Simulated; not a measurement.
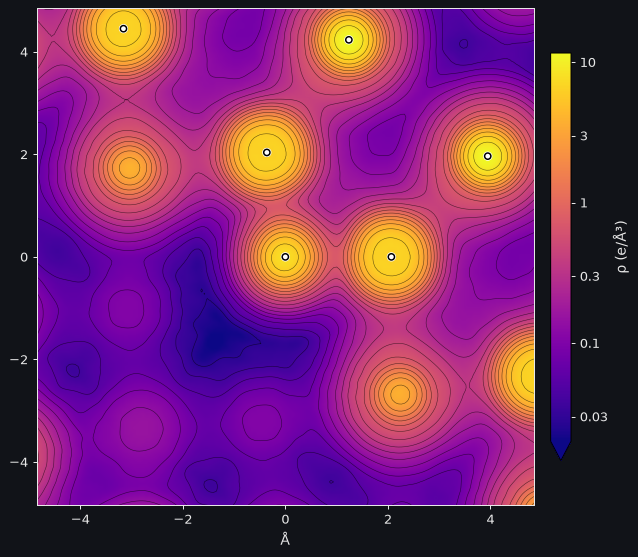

A point defect in Te2Mo, in a 54-site supercell (relaxed): valence pseudo-density, on a plane through the defect site (centre) and two of its neighbours; periodic copies of the defect may show near the edges. Circles mark nuclei.

Host space group P6_3/mmc; k mesh 3×3×1, Gaussian smearing of 0.05 eV; spin-polarised. The defect started at one place with small seeded moments; other sites and spin states weren't tried.

Method: DFT PBE, scalar-relativistic, plane waves, PAW.

Q: Which defect is it: a tellurium vacancy, O on a tellurium site or interstitial Li?

A: O on a tellurium site: the site holds an atom whose density differs from that of its host twins. Counted by group, the number of valence electrons is unchanged (the map also holds any semicore shells that the PAW files keep).

Run times: 7.4 min (neutral defect) and 17 s (perfect supercell), on 8 threads of Intel(R) Xeon(R) Platinum 8259CL CPU @ 2.50GHz (Skylake/Cascade Lake), on a shared host.
